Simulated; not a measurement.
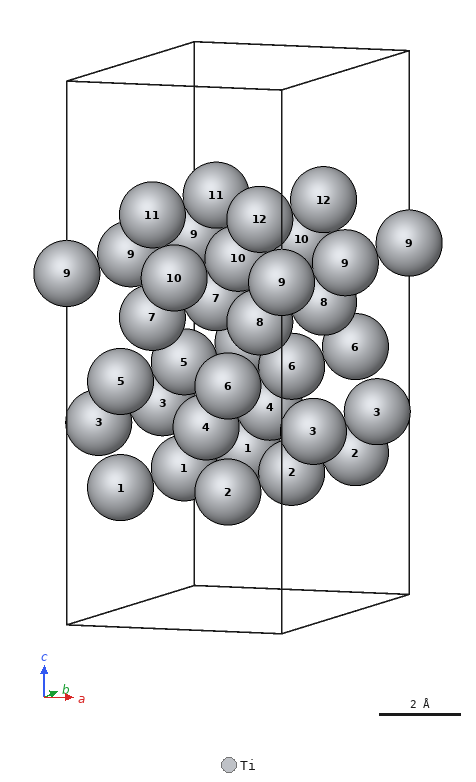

Figure 1. The structure as given in the input (spheres-only view of the 1 × 2 repeat of the cell, with the vacuum cut short, seen slightly off an axis; atoms are numbered from 1 in the order of the input). An atom can appear more than once, as a periodic image.

Ti: single-point calculation

The run: single-point calculation of Ti (slab, 12 atoms in the cell). Method and program: DFT PBE, scalar-relativistic, plane waves, PAW, PAW set soft_1, no spin polarisation.

The structure derives from a Materials Project entry. Figures and captions count atoms from 1; the log counts them from 0 in places.

### What the program printed
```
Engine: dft, aarch64-unknown-linux-gnu
Pseudopotentials: kind: paw
Pseudopotential: Ti, paw, valence charge 12, recommended cutoff 420 eV (normal), [file]
Functional definition: PBE
  parameter kappa = 0.804
  parameter beta = 0.06672455060314922
  exchange = pbe_x(kappa = kappa, mu = beta*pi^2/3)
  correlation = pbe_c(beta = beta)
Crystal: 12 atoms, lattice volume = 636.776 Å³
Basis set: ecut = 420 eV, 12455 PW (Γ), exchange–correlation on 80×64×360 points (8 copies of the dense FFT grid, shifted against one another)
Bands: 87, of which v1, the nominal top of the filled ones, is band 72 counted from 1 (71 counted from 0)
Symmetry: 8 space group operations
Space group: Pmm2 (ITA 25), of the structure as read, at distance tolerance 8.6e-5 Å
k-points: 12 of 30
Non-local potential: Ti, projectors of the file, l = 0: 3, l = 1: 2, l = 2: 3, l = 3: 1
PAW form: soft (Blöchl's): semilocal exchange-correlation on the pseudo side does not see the compensation charge
PAW one-centre angular grid: Ti, 590 points (default); XC on 64 Gauss nodes
Initial density: superposition of atomic densities (neutral atoms: chi_scale 0, normalization atom)
Initial wavefunctions: pseudopotential atomic-orbital guess
Functional: x = pbe(κ = 0.804, μ = 0.2195149727645171), c = pbe(β = 0.06672455060314922)
SCF iter   1: F=—  HF=-30001.166596 eV  |F-HF|=—  |Δ(HF+E_count)|=         —  Δρ=5.40e-2  dr2=1.79e2  ethr=3.10e-3  p=0.000 e·Å  D=4.45e-7 V/Å  ΔV_dip=-0.00 eV  dr2_dipole=8.09e-1  V_vac-E_F(+/−)=7.95/7.95 eV  ⟨swp⟩=9.4  Hψ=4817  notcnv=0
efield: sawtooth ramp at fractional position 0.7763 (placed from the atoms, in the widest stretch of the axis that holds none; the zero of the levels goes with the place), width 0.0400; the density the first Hamiltonian is built on has a dipole p = 0.000 e·Å; the dipole correction subtracts the counter field D = 4.45e-7 V/Å, which shifts the + side's vacuum level by -0.00 eV against the − side's; the planar-averaged density in the ramp window peaks in size at 7.8e-7 e/Å³
preconditioner: auto → LDOS  [metal: Δε(μ)=0.005 eV  Ē_g=2.587 eV  σ=0.100 eV  W_gap=0.03  n_scr=108 (ndim 8)  ℏωp=10.2 eV  f_vac=0.569  D(μ)=19.60/eV (n_scr^D=148)  β→1.0]
SCF iter   2: F=—  HF=-29995.350516 eV  |F-HF|=—  |Δ(HF+E_count)|=    5.82e0  Δρ=5.54e-2  dr2=1.99e2  ethr=3.10e-3  p=0.119 e·Å  D=3.37e-2 V/Å  ΔV_dip=-0.83 eV  dr2_dipole=1.50e1  V_vac-E_F(+/−)=0.55/1.38 eV  ⟨swp⟩=13.7  Hψ=6386  notcnv=0  defer=32
SCF iter   3: F=—  HF=-29988.863208 eV  |F-HF|=—  |Δ(HF+E_count)|=    6.49e0  Δρ=1.33e-2  dr2=2.50e0  ethr=3.10e-3  p=0.068 e·Å  D=1.93e-2 V/Å  ΔV_dip=-0.47 eV  dr2_dipole=3.31e-1  V_vac-E_F(+/−)=3.61/4.08 eV  ⟨swp⟩=6.9  Hψ=2843  notcnv=0  defer=41
SCF iter   4: F=—  HF=-29988.836678 eV  |F-HF|=—  |Δ(HF+E_count)|=   2.65e-2  Δρ=5.14e-3  dr2=1.74e-1  ethr=1.73e-3  p=0.019 e·Å  D=5.29e-3 V/Å  ΔV_dip=-0.13 eV  dr2_dipole=1.14e-2  V_vac-E_F(+/−)=3.24/3.37 eV  ⟨swp⟩=5.3  Hψ=1820  notcnv=0  defer=35
SCF iter   5: F=—  HF=-29988.855126 eV  |F-HF|=—  |Δ(HF+E_count)|=   1.84e-2  Δρ=2.13e-3  dr2=1.04e-1  ethr=1.21e-4  p=0.011 e·Å  D=3.12e-3 V/Å  ΔV_dip=-0.08 eV  dr2_dipole=3.78e-3  V_vac-E_F(+/−)=3.24/3.32 eV  ⟨swp⟩=2.8  Hψ=1543  notcnv=0  defer=31
SCF iter   6: F=—  HF=-29988.862657 eV  |F-HF|=—  |Δ(HF+E_count)|=   7.53e-3  Δρ=6.15e-4  dr2=3.98e-3  ethr=7.23e-5  p=0.003 e·Å  D=7.41e-4 V/Å  ΔV_dip=-0.02 eV  dr2_dipole=6.66e-5  V_vac-E_F(+/−)=3.35/3.37 eV  ⟨swp⟩=1.8  Hψ=1084  notcnv=0  defer=31
SCF iter   7: F=—  HF=-29988.863678 eV  |F-HF|=—  |Δ(HF+E_count)|=   1.02e-3  Δρ=2.87e-4  dr2=2.08e-3  ethr=2.77e-6  p=-0.004 e·Å  D=-1.22e-3 V/Å  ΔV_dip=0.03 eV  dr2_dipole=7.46e-6  V_vac-E_F(+/−)=3.42/3.39 eV  ⟨swp⟩=3.6  Hψ=1521  notcnv=0  defer=31
SCF iter   8: F=—  HF=-29988.863784 eV  |F-HF|=—  |Δ(HF+E_count)|=   1.06e-4  Δρ=1.31e-4  dr2=4.21e-4  ethr=1.44e-6  p=-0.007 e·Å  D=-2.05e-3 V/Å  ΔV_dip=0.05 eV  dr2_dipole=2.31e-5  V_vac-E_F(+/−)=3.44/3.39 eV  ⟨swp⟩=1.5  Hψ=1040  notcnv=0  defer=31
SCF iter   9: F=—  HF=-29988.863807 eV  |F-HF|=—  |Δ(HF+E_count)|=   2.36e-5  Δρ=4.63e-5  dr2=4.94e-5  ethr=2.92e-7  p=-0.008 e·Å  D=-2.32e-3 V/Å  ΔV_dip=0.06 eV  dr2_dipole=1.72e-5  V_vac-E_F(+/−)=3.44/3.38 eV  ⟨swp⟩=2.2  Hψ=1251  notcnv=0  defer=31
SCF iter  10: F=—  HF=-29988.863637 eV  |F-HF|=—  |Δ(HF+E_count)|=   1.71e-4  Δρ=2.40e-5  dr2=1.40e-5  ethr=3.43e-8  p=-0.008 e·Å  D=-2.27e-3 V/Å  ΔV_dip=0.06 eV  dr2_dipole=2.02e-6  V_vac-E_F(+/−)=3.44/3.38 eV  ⟨swp⟩=2.6  Hψ=1309  notcnv=0  defer=31
SCF iter  11: F=—  HF=-29988.863639 eV  |F-HF|=—  |Δ(HF+E_count)|=   2.46e-6  Δρ=7.76e-6  dr2=1.14e-6  ethr=9.75e-9  p=-0.008 e·Å  D=-2.17e-3 V/Å  ΔV_dip=0.05 eV  dr2_dipole=1.78e-9  V_vac-E_F(+/−)=3.44/3.38 eV  ⟨swp⟩=2.4  Hψ=1287  notcnv=0  defer=31
SCF iter  12: F=-29988.863639 eV  HF=-29988.863639 eV  |F-HF|=5.60e-8  |Δ(HF+E_count)|=   2.69e-7  Δρ=2.94e-6  dr2=7.99e-8  ethr=6.94e-11  p=-0.008 e·Å  D=-2.16e-3 V/Å  ΔV_dip=0.05 eV  dr2_dipole=3.27e-10  V_vac-E_F(+/−)=3.43/3.38 eV  ⟨swp⟩=21.2  Hψ=7387  notcnv=0
SCF 1 converged in 12 iterations: F = -29988.863639 eV  dr2 = 7.99e-8
  greatest PAW one-centre occupation: 0.999 electrons in one spin orbital (limit 2), on the Ti atom at site 3 (counted from 0), in its partial waves of l = 0
```

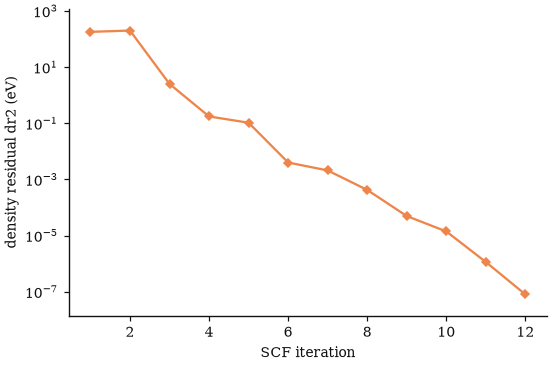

Figure 2. Convergence of the self-consistent field: density residual dr2 against the SCF iteration. The residual falls almost steadily, with no more than small rises.

```
SCF converged after 12 iterations
Free energy (F): -29988.863639 eV
Harris-Foulkes:  -29988.863639 eV  (|F-HF|=5.60e-8)
Internal energy: -29988.768329 eV  (E = F + TS)
E sigma→0 (E₀):  -29988.815984 eV
Entropy (-TS):   -0.095310 eV (-7.943 meV/atom)
Fermi energy:    2.114673 eV
Dipole field:    D = -0.002176 V/Å  (p = -0.007658 e·Å, saw-weighted, corrected)
Work function:   Φ+ = 3.4345 eV   Φ− = 3.3810 eV
Levels:          The Fermi level and band energies are counted from a zero that moves with the ramp; work functions are not
--- Per-component energies (eV) ---
  E_band       = -3501.045115
  E_kinetic    = 3365.809560
  E_local      = -147581.176550  (includes V_loc(G=0)·N_el)
  E_nonlocal   = 731.042716
  E_hartree    = 71903.189786
  E_xc         = -1384.477595
  E_vxc        = -1732.603203  (∫ρ·V_xc dr)
  E_paw        = -12508.274468  (= ΣΔE_a)
  E_vpaw       = -2090.436757  (= ΣTr[D̂ρ^β])
  E_aug_tail   = -0.000945  (compensation charges beyond the density's cutoff)
  E_efield     = 0.000008  (sawtooth field / dipole correction)
  E_vefield    = 0.007273  (∫n·V_field dr)
  E_ewald      = 55485.119159
  E_smearing   = -0.095310  (= −TS)
  E_closure    = -0.000000  (closes the sum)
  Σ components = -29988.863639   (vs F -29988.863639, Δ=0.00e0)
--- Forces (eV/Å), atoms counted from 1 ---
  atom   1  Ti     0.00000000     0.00000000     0.36540366
  atom   2  Ti     0.00000000    -0.00000000     0.36540366
  atom   3  Ti     0.00000000     0.00000000    -0.00662425
  atom   4  Ti     0.00000000    -0.00000000    -0.00662425
  atom   5  Ti     0.00000000    -0.00000000    -0.33198770
  atom   6  Ti     0.00000000    -0.00000000    -0.33198770
  atom   7  Ti     0.00000000     0.00000000    -0.01786538
  atom   8  Ti    -0.00000000     0.00000000    -0.01786538
  atom   9  Ti    -0.00000000     0.00000000    -0.00831337
  atom  10  Ti    -0.00000000     0.00000000    -0.00831337
  atom  11  Ti     0.00000000    -0.00000000    -0.00058699
  atom  12  Ti     0.00000000     0.00000000    -0.00058699
  max |Σ_I F_I| component: 5.19e-5 eV/Å
--- Band table (eV; the first three rows and the last of 12) ---
  k-point 0: bands = ["-54.8206", "-54.7758", "-54.7590", "-54.7107", "-54.6940", "-54.6586", "-54.6442", "-54.6113", "-54.4391", "-54.3890", "-54.3225", "-54.2695", "-31.3314", "-31.3106", "-31.3041", "-31.2873", "-31.2007", "-31.1672", "-31.1488", "-31.1375", "-31.0940", "-31.0677", "-31.0612", "-31.0118", "-30.9966", "-30.9738", "-30.9680", "-30.9602", "-30.8987", "-30.8951", "-30.8917", "-30.8637", "-30.8537", "-30.8454", "-30.7965", "-30.7505", "-30.7415", "-30.7162", "-30.6591", "-30.6272", "-30.6231", "-30.5859", "-30.4930", "-30.4627", "-30.4345", "-30.4232", "-30.3719", "-30.3627", "-3.4541", "-2.2125", "-0.6591", "-0.2156", "-0.1513", "-0.0862", "0.0194", "0.2356", "0.2828", "0.5811", "0.5996", "0.6948", "0.6951", "0.7987", "1.2450", "1.2785", "1.3439", "1.3928", "1.4222", "1.4605", "1.5050", "1.7779", "1.9524", "2.0828", "2.1813", "2.2049", "2.2396", "2.3971", "2.4354", "2.4604", "2.5775", "2.7677", "2.8190", "2.9198", "3.0042", "3.1896", "3.2390", "3.2840", "3.4280"]
  k-point 1: bands = ["-54.8189", "-54.7733", "-54.7590", "-54.7107", "-54.6951", "-54.6603", "-54.6441", "-54.6113", "-54.4337", "-54.3826", "-54.3295", "-54.2761", "-31.3438", "-31.3235", "-31.3047", "-31.2821", "-31.1750", "-31.1667", "-31.1481", "-31.1301", "-31.1273", "-31.1051", "-31.0597", "-31.0543", "-30.9872", "-30.9752", "-30.9400", "-30.9158", "-30.9047", "-30.8994", "-30.8638", "-30.8631", "-30.8404", "-30.8183", "-30.7936", "-30.7708", "-30.7359", "-30.7100", "-30.6628", "-30.6319", "-30.6301", "-30.6094", "-30.4914", "-30.4537", "-30.4324", "-30.4283", "-30.3840", "-30.3565", "-3.2237", "-2.0306", "-0.5903", "-0.2501", "-0.2486", "-0.0758", "0.1409", "0.2427", "0.4279", "0.4350", "0.4951", "0.5670", "0.7174", "0.9507", "1.1584", "1.3565", "1.3795", "1.4287", "1.4548", "1.5000", "1.6916", "1.7162", "1.8558", "2.0024", "2.2764", "2.3993", "2.4229", "2.4585", "2.4910", "2.4951", "2.6266", "2.7607", "2.9114", "2.9461", "3.0692", "3.2771", "3.3481", "3.3749", "3.4404"]
  k-point 2: bands = ["-54.8152", "-54.7681", "-54.7589", "-54.7106", "-54.6974", "-54.6642", "-54.6441", "-54.6112", "-54.4195", "-54.3664", "-54.3469", "-54.2925", "-31.3616", "-31.3475", "-31.2982", "-31.2709", "-31.1933", "-31.1765", "-31.1718", "-31.1562", "-31.1279", "-31.0937", "-31.0558", "-31.0355", "-30.9815", "-30.9629", "-30.9414", "-30.9138", "-30.9085", "-30.8904", "-30.8642", "-30.8456", "-30.7942", "-30.7919", "-30.7721", "-30.7651", "-30.7219", "-30.6938", "-30.6731", "-30.6644", "-30.6617", "-30.6454", "-30.4862", "-30.4410", "-30.4403", "-30.4184", "-30.3991", "-30.3576", "-2.5701", "-1.5225", "-0.7037", "-0.4309", "-0.2448", "-0.1089", "0.0238", "0.0431", "0.1465", "0.4623", "0.5350", "0.7831", "1.0295", "1.0462", "1.2209", "1.2873", "1.4885", "1.5096", "1.5413", "1.5938", "1.7487", "1.8520", "2.0004", "2.0467", "2.3595", "2.4542", "2.4963", "2.5866", "2.6178", "2.6677", "2.7497", "2.7843", "2.7949", "2.8001", "3.2451", "3.2789", "3.3492", "3.3947", "3.4273"]
  k-point 11: bands = ["-54.7946", "-54.7778", "-54.7465", "-54.7296", "-54.6798", "-54.6630", "-54.6474", "-54.6303", "-54.3902", "-54.3734", "-54.3403", "-54.3235", "-31.3346", "-31.3319", "-31.3078", "-31.3038", "-31.1067", "-31.0996", "-31.0822", "-31.0638", "-31.0631", "-31.0444", "-31.0009", "-30.9918", "-30.9876", "-30.9801", "-30.9644", "-30.9360", "-30.8929", "-30.8869", "-30.8469", "-30.8389", "-30.8259", "-30.8257", "-30.7929", "-30.7855", "-30.7233", "-30.7175", "-30.7122", "-30.7050", "-30.6938", "-30.6920", "-30.6217", "-30.5891", "-30.4248", "-30.4139", "-30.3903", "-30.3802", "-0.9838", "-0.9767", "-0.4666", "-0.4569", "-0.1948", "-0.1700", "0.1670", "0.1813", "0.4584", "0.4706", "0.8498", "0.8612", "1.4167", "1.4776", "1.5463", "1.5760", "1.6101", "1.6310", "1.7540", "1.8022", "1.9798", "2.0082", "2.0467", "2.0612", "2.0616", "2.0811", "2.1384", "2.1614", "2.3520", "2.3830", "2.5528", "2.5697", "2.6444", "2.6559", "2.6798", "2.7263", "2.7907", "2.8275", "2.8394"]
```

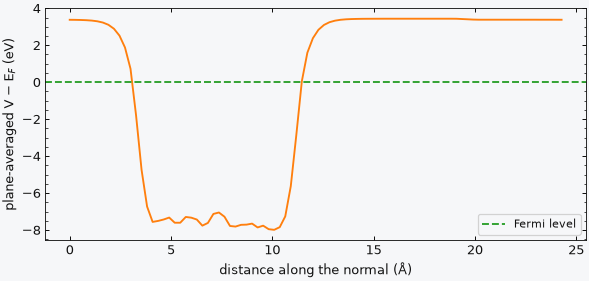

Figure 3. Plane average of the electrostatic potential energy of an electron across the cell, from the Fermi level. The vacuum level lies 3.43 eV above the Fermi level on the upper side and 3.38 eV on the lower.

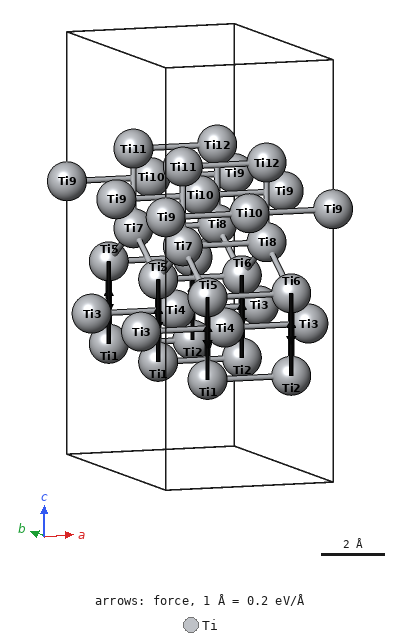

Figure 4. Forces on the atoms as black arrows (ball-and-stick view of the 1 × 2 repeat of the cell, with the vacuum cut short, seen slightly off an axis; atoms are numbered from 1 in the order of the input); the smallest are left out. The largest act on Ti1, Ti2 (0.37 eV/Å); Ti5, Ti6 (0.33 eV/Å). The geometry is not a stationary point of this energy.

The run was set up as follows.

### Input file
```yaml
crystal:
  lattice:
    - [5.6639455763, 0.0, 0.0]
    - [0.0, 4.5793473381, 0.0]
    - [0.0, 0.0, 24.5506933039]
  atoms:
    - { symbol: Ti, position: [0.25, 0.0, 0.1629281891] }
    - { symbol: Ti, position: [0.75, 0.0, 0.1629281891] }
    - { symbol: Ti, position: [0.0, 0.5, 0.2167736627] }
    - { symbol: Ti, position: [0.5, 0.5, 0.2167736627] }
    - { symbol: Ti, position: [0.25, 0.0, 0.2706191363] }
    - { symbol: Ti, position: [0.75, 0.0, 0.2706191363] }
    - { symbol: Ti, position: [0.25, 0.5, 0.3256599435] }
    - { symbol: Ti, position: [0.75, 0.5, 0.3256599435] }
    - { symbol: Ti, position: [0.0, 0.0, 0.3779650127] }
    - { symbol: Ti, position: [0.5, 0.0, 0.3779650127] }
    - { symbol: Ti, position: [0.25, 0.5, 0.4297513383] }
    - { symbol: Ti, position: [0.75, 0.5, 0.4297513383] }
basis:
  ecutwfc: 420
kpoints:
  mp_grid: { grid: [5, 6, 1] }
hamiltonian:
  xc: pbe
  pseudopotentials: { kind: paw, paw: { folder: soft_1 } }
scf:
  occupations: { method: gaussian, width: 0.1 }
output:
  forces: true
  eigenvalues: true
efield:
  axis: 3
  dipole_correction: true
  ramp_width: 0.04
```

Launch command:
```bash
dft run input.yaml --threads 4 --pin off --max-ram 12288MiB --backend cpu --events-out ev --progress --plain --runs-dir out
```

### Key numbers

```tsv
quantity	value
outcome	converged
electrons treated	144
free energy	−29988.8636 eV
work function, top face	3.43 eV
work function, bottom face	3.38 eV
Fermi energy	2.115 eV
gap on the k-point mesh	none (metallic)
work function (upper face)	3.43 eV
largest force (length of the vector)	0.365 eV/Å
hardware	4 threads of Arm Neoverse N1, 98 GiB of memory available, shared host
wall time	52 s (CPU time 3.2 min)
peak memory	1.5 GiB
```
